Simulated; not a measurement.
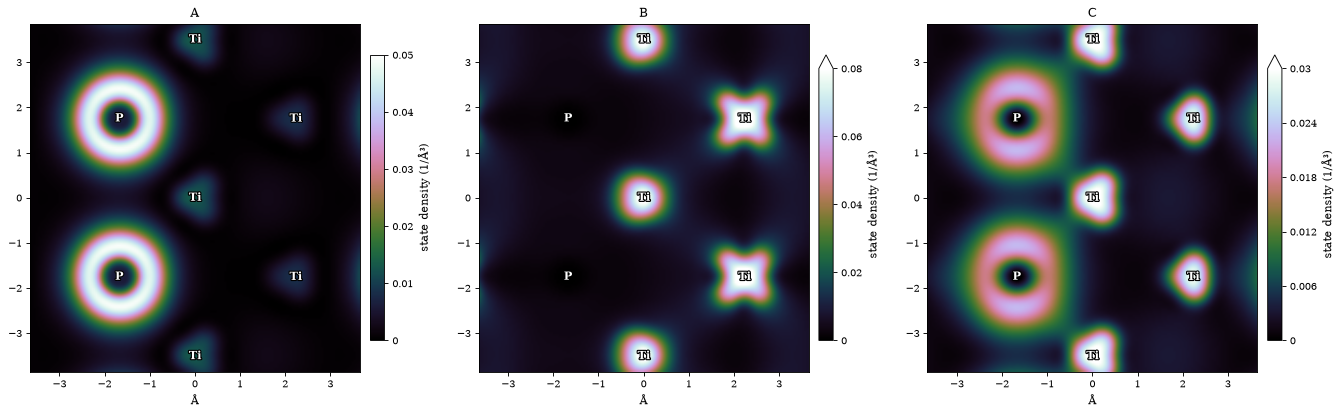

Ti₂P: densities of the states in three energy windows, on the (010) plane of the conventional cell.

Space group P-62m. The cell comes from a database of computed structures, not from a measurement.

All numbers below come from an electronic-structure code, DFT PBE, scalar-relativistic, plane waves, PAW.

In a PAW calculation such maps are meaningful between the atoms, not at the nuclei.

```
CELL_PARAMETERS angstrom
6.60497 0.00000 0.00000
-3.30248 5.72007 0.00000
0.00000 0.00000 3.50638
ATOMIC_POSITIONS crystal
Ti 0.00000 0.25397 0.50000
Ti 0.25397 0.00000 0.50000
Ti 0.74603 0.74603 0.50000
Ti 0.59164 0.00000 0.00000
Ti 0.40836 0.40836 0.00000
Ti 0.00000 0.59164 0.00000
P 0.00000 0.00000 0.00000
P 0.66667 0.33333 0.50000
P 0.33333 0.66667 0.50000
```

**Match the panels to the energy ranges (zero at the Fermi level): −12.6 to −10.7 eV, −4.2 to −2.1 eV and −1.2 to 0.0 eV.**

Panel A: −12.6 to −10.7 eV, a separate group of bands, mainly P 3s (65 %), Ti 4s (20 %) and Ti 3d (10 %).
Panel B: −1.2 to 0.0 eV, the filled states just under the Fermi level, mainly Ti 3d (90 %).
Panel C: −4.2 to −2.1 eV, the middle third of the occupied valence band, mainly P 3p (60 %) and Ti 3d (35 %).
The characters are Löwdin shares on a minimal set of atomic orbitals.

Run time: 17 s on 2 threads of Arm Neoverse V1, on a shared host, peak memory 0.5 GiB.
